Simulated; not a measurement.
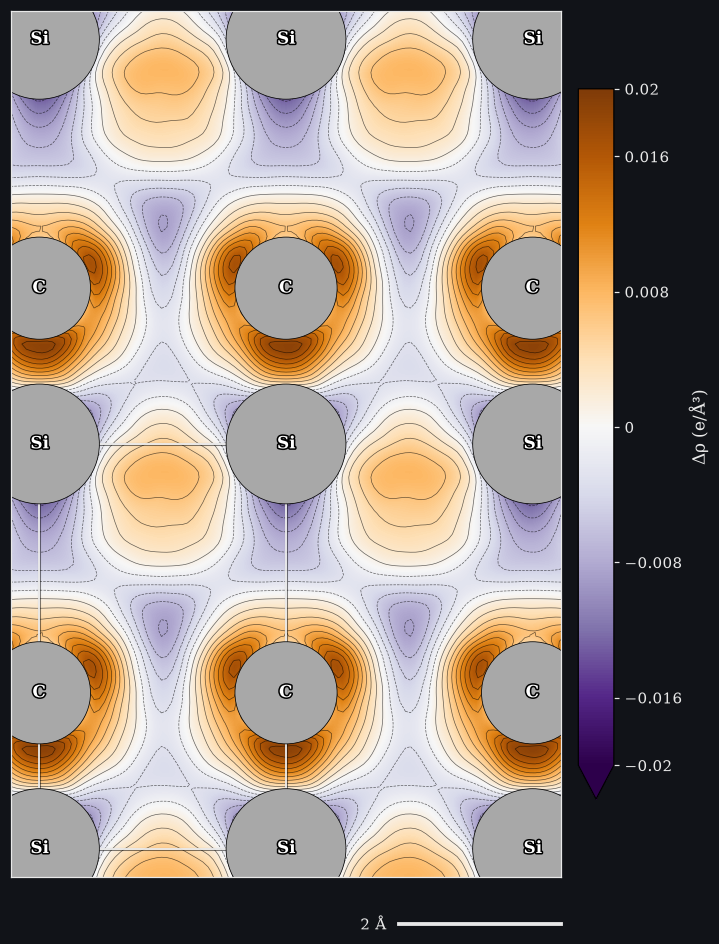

SiC. Difference of the valence pseudo-densities of two functionals at the same geometry, on the (010) plane of the calculation cell: one of PBE and r2SCAN less the other.

Both computed with an electronic-structure code (plane waves, PAW), on the same k-point mesh. Grey discs cover the atomic cores.

```yaml
crystal:
  lattice:
    - [3.03443, 0.00000, 0.00000]
    - [-1.51721, 2.62789, 0.00000]
    - [0.00000, 0.00000, 4.97978]
  atoms:
    - { symbol: Si, position: [0.66667, 0.33333, 0.50000] }
    - { symbol: Si, position: [0.33333, 0.66667, 0.00000] }
    - { symbol: C, position: [0.66667, 0.33333, 0.88500] }
    - { symbol: C, position: [0.33333, 0.66667, 0.38500] }
```

> Which was subtracted from which, and what does the map show?

It is r2SCAN less PBE. Against PBE, r2SCAN gives more density around C (+0.013 e/Å³ on average at 0.8 Å from the nucleus) and a change of +0.013 e/Å³ at the midpoint of Si–C.

Wall time of the runs with 4 atoms in the input: PBE single point, 4.5 s; r2SCAN+D3(BJ) single point, 11 s. They ran on 2 threads of Intel Xeon at 2.5 GHz (Skylake/Cascade Lake). This isn't a like-for-like benchmark. The hosts were shared, and the program was a development build.
